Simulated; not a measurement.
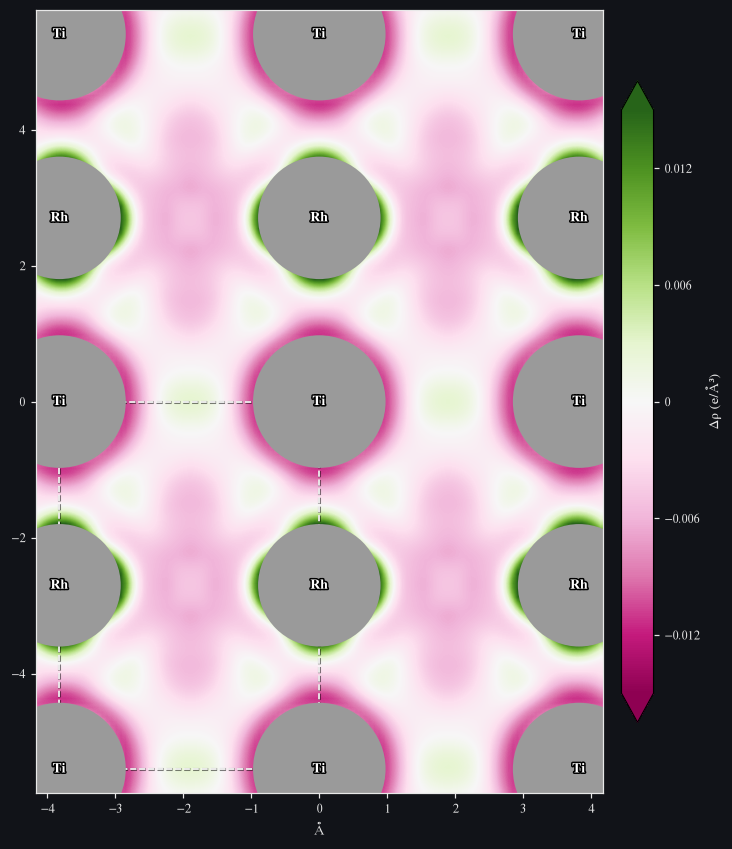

TiRh3: difference of two self-consistent densities at the same geometry, ρ(r2SCAN) − ρ(PBEsol), on the (110) plane of the conventional cell. Grey discs cover the cores, where the PAW densities can't be compared. Cores are masked to 1.0 Å (Ti) and 0.9 Å (Rh).

Space group Pm-3m.

Both runs: unnamed code, scalar-relativistic, plane waves and PAW, same cutoff, k-points and PAW files (made with PBE).

**How does the change of level move the electrons?**

Against PBEsol, and outside the masked cores, the largest gain lies at the edge of the masked core of Rh, and the largest loss lies at the edge of the masked core of Ti.
- Bader charges are Ti +1.44 and Rh −0.48 e with PBEsol and Ti +1.56 and Rh −0.52 e with r2SCAN. Among metals such charges hang on how the charge between the atoms is shared out.
- At this volume the pressure is −4 GPa with PBEsol and 0 GPa with r2SCAN.

Run times: 52 s (r2SCAN) and 40 s (base cell), on 1 thread of Arm Neoverse N1, with other jobs on the host.
